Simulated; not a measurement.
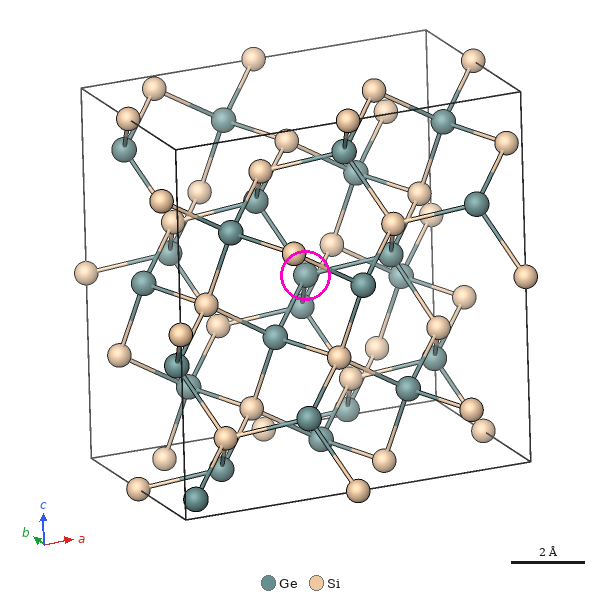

Ball-and-stick drawing of the structure, looking slightly off an axis. Lines trace the edges of the supercell. The host is SiGe, in a cell of 48 sites, and the cell is neutral. A ring marks the defect's site.

**What kind of defect was put in?**

Germanium on a silicon site (an antisite). It is bonded to four Ge in a tetrahedral arrangement at about 2.5 Å.

The atoms were relaxed in the host's cell with DFT PBE, scalar-relativistic, plane waves, PAW.

A run of the PBE relaxation behind this (48 atoms in its input) took 3.1 min (wall time) on 4 threads of Arm Neoverse N1, with a peak memory of 2.7 GiB. The machine was shared, so the time is rough. The program was a development build.
